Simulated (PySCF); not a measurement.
## Converge calculation of CdTe

The run: converge calculation of CdTe (2 atoms in the cell). Method and program: Kohn-Sham DFT of a periodic cell in Gaussian orbitals, r2SCAN, DZVP-MOLOPT-SR/GTH-PBE (PySCF 2.14.0).

The structure derives from an entry of the Crystallography Open Database. The run did not end well. It belongs to a series of runs on one base structure; here: precision = 1e-08.

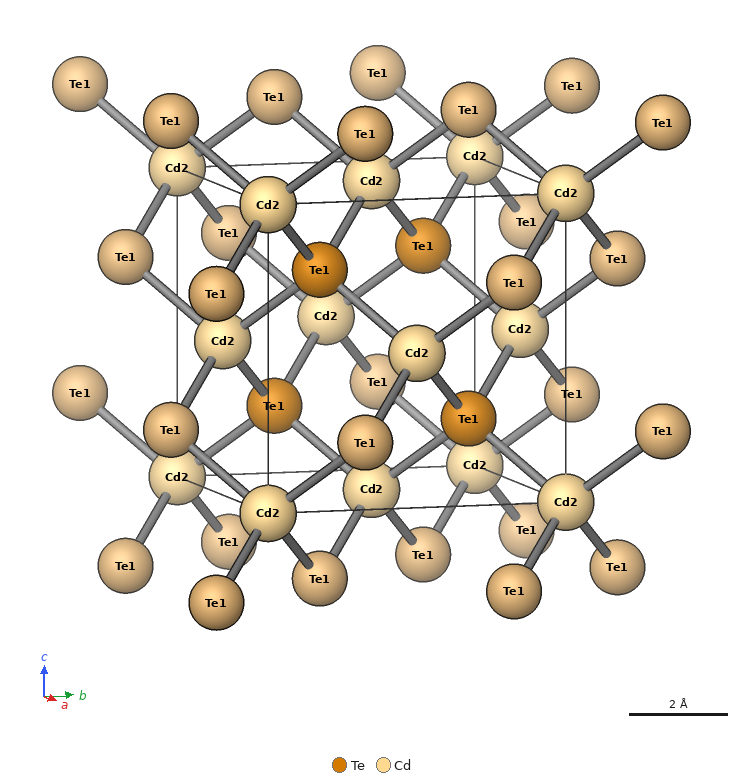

The structure (ball-and-stick view of the cell 4 times as large as that of the calculation, set on its symmetry axes, seen slightly off an axis; neighbours outside the cell are drawn fainter; atoms are numbered from 1 in the order of the input). An atom can appear more than once, as a periodic image. Near neighbours in the periodic cell (some may lie outside the picture): Te has 4 Cd at 2.78 Å; Cd has 4 Te at 2.78 Å.

**What the run reported**

```csv
quantity,value
outcome,stopped at the time limit
space group (tolerance 0.01 Å),F-43m (216)
hardware,"2 threads of Arm Neoverse N1, 24 GiB of memory available, shared host"
wall time,13 min (CPU time 25 min)
peak memory,2.8 GiB
```

**What went wrong**

The run was cut off by its time limit, so the output is incomplete.

**Input**
```python
import json
import numpy as np
from pyscf.pbc import gto, scf, dft, df

cell = gto.Cell()
cell.basis = {'Cd': 'DZVP-MOLOPT-SR-GTH-q12', 'Te': 'DZVP-MOLOPT-SR-GTH-q6'}
cell.pseudo = {'Cd': 'GTH-PBE-q12', 'Te': 'GTH-PBE-q6'}
cell.fromfile('POSCAR', format='poscar')
cell.ke_cutoff = 78  # hartree
cell.exp_to_discard = 0.02
cell.precision = 1e-08
cell.space_group_symmetry = True
cell.symmorphic = False
cell.max_memory = 2940  # MB
cell.verbose = 4
cell.build()

res = {}
kpts = cell.make_kpts([4, 4, 4], space_group_symmetry=True, time_reversal_symmetry=True)
cell.space_group_symmetry = False  # the mesh holds the operations; no search on the supercells of the integral code
mf = dft.KRKS(cell, kpts, xc='r2scan')
mf = mf.multigrid_numint()
mf = mf.smearing(sigma=0.00183747, method='fermi')  # hartree
mf.conv_tol = 1e-07
mf.max_cycle = 60

mf.kernel()
res.update(converged=bool(mf.converged), e_tot=mf.e_tot, nelec=cell.nelectron, nao=cell.nao, mesh=list(map(int, cell.mesh)), a=cell.lattice_vectors().tolist(), coords=cell.atom_coords().tolist(),
           mo_energy=[np.real(x).tolist() for x in mf.mo_energy], mo_occ=[np.real(x).tolist() for x in mf.mo_occ])
res.update(e_free=mf.e_free, e_zero=mf.e_zero)
res.update(kpts=kpts.kpts_scaled_ibz.tolist(), weights=kpts.weights_ibz.tolist())
res['parts'] = {k: float(np.real(v)) for k, v in mf.scf_summary.items() if np.isscalar(v)}
json.dump(res, open('results.json', 'w'))
if not mf.converged:
    raise SystemExit('SCF not converged')

print('levels (eV)')
for i, kp in enumerate(res['kpts'][:40]):
    print('k %7.4f %7.4f %7.4f  ' % tuple(kp), ' '.join('%.3f' % (x * 27.211386) for x in res['mo_energy'][i][:14]))

mf = mf.to_khf()  # unfold to the whole mesh
kpts = mf.kpts
# Mulliken populations
dm, s = np.asarray(mf.make_rdm1()), np.asarray(mf.get_ovlp())
sites = cell.aoslice_by_atom()[:, 2:]
tot = np.einsum('kij,kji->i', dm, s).real / len(kpts)
res['mulliken'] = [cell.atom_charge(i) - tot[a0:a1].sum() for i, (a0, a1) in enumerate(sites)]
print('Mulliken charges', np.round(res['mulliken'], 5))
res['meta_lowdin'] = mf.mulliken_meta()[1].tolist()
res['done'] = True
json.dump(res, open('results.json', 'w'))
```

**File POSCAR**
```
CdTe
1.0
    0.0000000000      3.2050000000      3.2050000000
    3.2050000000      0.0000000000      3.2050000000
    3.2050000000      3.2050000000      0.0000000000
Te Cd
1 1
Direct
    0.7500000000      0.7500000000      0.7500000000
    0.0000000000      0.0000000000      0.0000000000
```

Run as:
```bash
OMP_NUM_THREADS=2 python -u run.py > log
```

**The program's output**
```
Discarded 0 diffused primitive functions, 0 contracted functions
time reversal: True
k-points in IBZ                         weights
  0:  0.000000,  0.000000,  0.000000    1/64
  1:  0.500000,  0.500000,  0.000000    3/64
  2:  0.500000,  0.500000,  0.500000    4/64
  3:  0.750000,  0.500000,  0.250000    6/64
  4:  0.750000,  0.750000,  0.000000    6/64
  5:  0.750000,  0.750000,  0.250000    24/64
  6:  0.750000,  0.750000,  0.500000    12/64
  7:  0.750000,  0.750000,  0.750000    8/64

******** <class 'pyscf.pbc.scf.smearing.SmearingKsymAdaptedKRKS'> ********
method = SmearingKsymAdaptedKRKS
initial guess = minao
damping factor = 0
level_shift factor = 0
DIIS = <class 'pyscf.scf.diis.CDIIS'>
diis_start_cycle = 1
diis_space = 8
diis_damp = 0
SCF conv_tol = 1e-07
SCF conv_tol_grad = None
SCF max_cycles = 60
direct_scf = True
direct_scf_tol = 1e-13

******** PBC SCF flags ********
N kpts (BZ) = 64
N kpts (IBZ) = 8
Exchange divergence treatment (exxdiv) = ewald
    madelung (= occupied orbital energy shift) = 0.09462576149892579
    Total energy shift due to Ewald probe charge = -1/2 * Nelec*madelung = -0.85163185349
DF object = <pyscf.pbc.df.fft.FFTDF object>
XC functionals = r2scan
small_rho_cutoff = 0
Uniform grid, mesh = [37 37 37]
Set gradient conv threshold to 0.000316228
nelec by numeric integration = 18.000000000000018
init E= -53.8138627069181
    sigma = 0.00183747  Optimized mu = 0.232705890117  entropy = 9.49445231439e-05
```
